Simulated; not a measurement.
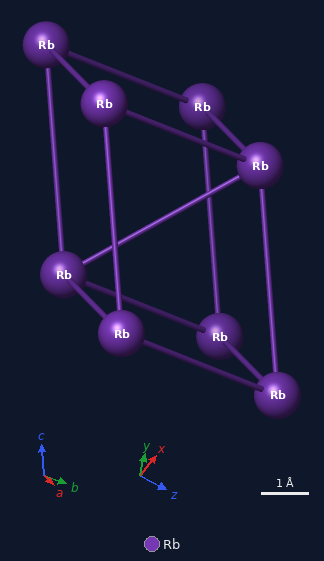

Energy scan for crystalline Rb (I4/mmm), in which the ratio of the cell's length along z to its lengths across, counted as 1 for the reference, is changed at fixed volume (a c/a path), with the atoms kept at their fractional coordinates. x, y and z are the Cartesian axes of the input. The picture shows the reference cell. The picture is a ball-and-stick view of the cell of the calculation, seen slightly off an axis.

All numbers below come from an electronic-structure code, DFT PBEsol, scalar-relativistic, plane waves, PAW. (plane-wave cutoff 420 eV; k-point mesh 14 × 14 × 14; occupations gaussian; smearing width 0.15 eV; no spin polarisation). Energies (free energies at the smearing named) are counted from the cell as listed in its source, which wasn't relaxed.

```xyz
1
Lattice="-2.9545 2.9545 2.7308 2.9545 -2.9545 2.7308 2.9545 2.9545 -2.7308" Properties=species:S:1:pos:R:3 pbc="T T T"
Rb    0.0000    0.0000    0.0000
```

Question: Predict the energy profile (the relative ratio: 0.80, 0.85, 0.92, 0.96, 1.00, 1.05, 1.10, 1.20, 1.30).

Answer:
```tsv
axial ratio over its reference value	ΔE (meV/atom)
0.80	21.0
0.85	10.8
0.92	3.2
0.96	1.1
1.00	0.0
1.05	−0.6
1.10	−0.6
1.20	−0.3
1.30	−0.6
```

The lowest computed point lies at the relative ratio 1.10 (−0.6 meV/atom). The end points stand at 21.0 meV/atom (0.80) and −0.6 meV/atom (1.30). The distortion keeps the space group I4/mmm. At the relative ratio 1.30 the cell of the drawing goes a 4.992 → 5.024 Å, b 4.992 → 5.024 Å, c 4.992 → 5.024 Å, α 107.4° → 114.8°, β 107.4° → 114.8°, γ 113.7° → 99.3°.

Cost: 8 of the runs behind this (PBEsol single point) took 12 to 13 s of wall time each (median 12 s), on one thread (processor not recorded). Launch command: `dft run input.yaml --threads 1 --pin off --max-ram 1228MiB --backend cpu --events-out ev --progress --plain --runs-dir out`. The program was a development build.
